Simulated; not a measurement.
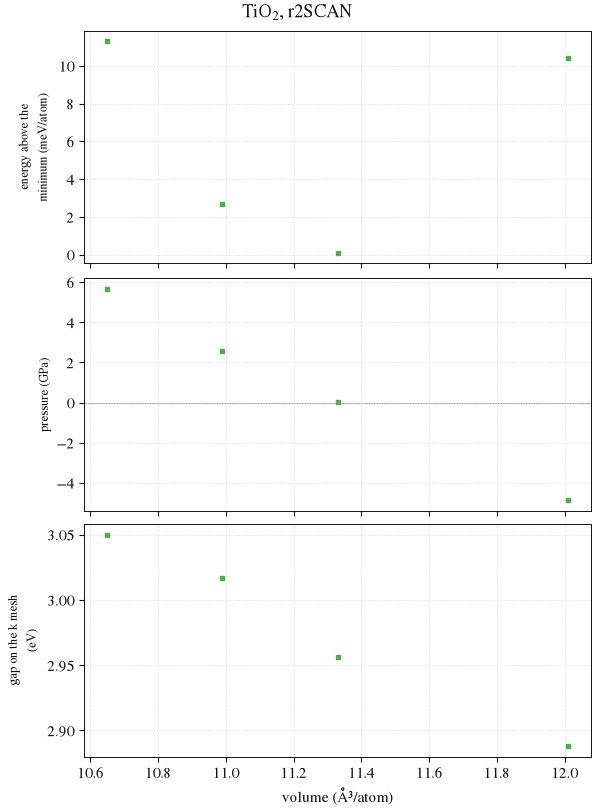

The plot gives the computed energy above the minimum, pressure and gap on the k mesh against volume for TiO₂, space group Pnma (No. 62).

Cell as given: a = 9.401 Å, b = 2.959 Å, c = 4.887 Å, α = 90.00°, β = 90.00°, γ = 90.00°; 12 atoms.

Calculation: third-order Birch-Murnaghan fit to density functional energies at scaled volumes of the given relaxed cell, shape and atoms relaxed at each volume (as far as symmetry leaves them free); energies count from the fitted minimum; plane waves with PAW datasets, Γ-centred k mesh. Level: r2SCAN, no spin polarisation.

wave cutoff 500 eV; k mesh 4×8×6; occupations Gaussian; smearing width 0.02 eV.

The point at volume 11.67 Å³/atom is left out of the plot. What does the calculation give there?

```json
{"volume (Å³/atom)": "11.67", "energy above the minimum (meV/atom)": "2.6", "pressure (GPa)": "-2.46", "gap on the k mesh (eV)": "2.917"}
```

Keep in mind: pressure derivative unusual.

Wall time of the runs with 12 atoms in the input, where recorded: r2SCAN fixed-volume relaxation (4 runs), 3.5 to 4.8 min each; r2SCAN cell relaxation, 5.8 min. They ran on 2 threads of Arm Neoverse V2. Each time covers all that its run computed. The hosts were shared, and the program was a development build.
